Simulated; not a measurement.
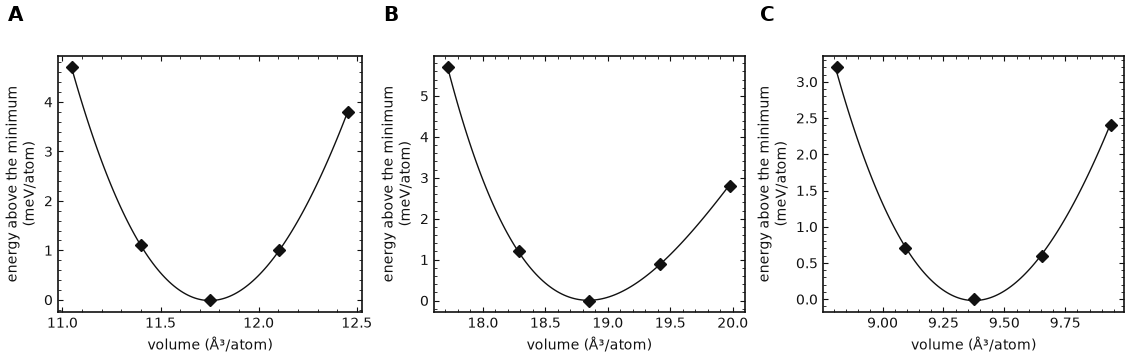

Each panel shows the energy above the minimum against volume for one of these solids: H₄NCl, P-43m (No. 215); K₂LiAlH₆, Fm-3m (No. 225); MoS₂, P-3m1 (No. 164).

Calculation: third-order Birch-Murnaghan fit to density functional energies at scaled volumes of the given relaxed cell, shape and atoms relaxed at each volume (as far as symmetry leaves them free); energies count from the fitted minimum; plane waves with PAW datasets, Γ-centred k mesh. Level: r2SCAN, no spin polarisation.

Q: Which panel belongs to which solid?

A: A is K₂LiAlH₆ (energy above the minimum from 0.0 meV/atom to 4.7 meV/atom, V0 11.75 Å³/atom, B0 32.1 GPa); B is MoS₂ (energy above the minimum from 0.0 meV/atom to 5.7 meV/atom, V0 18.84 Å³/atom, B0 19.3 GPa); C is H₄NCl (energy above the minimum from 0.0 meV/atom to 3.2 meV/atom, V0 9.375 Å³/atom, B0 26.3 GPa).

For MoS₂, limits of the calculation: pressure derivative unusual.

Run times: 15 of the runs behind this (inputs of 3 to 10 atoms) needed 9 s to 2.9 min of wall time each (median 13 s), on 1 to 2 threads of Arm Neoverse V1. The hosts were shared, so the times are rough. The program was a development build.
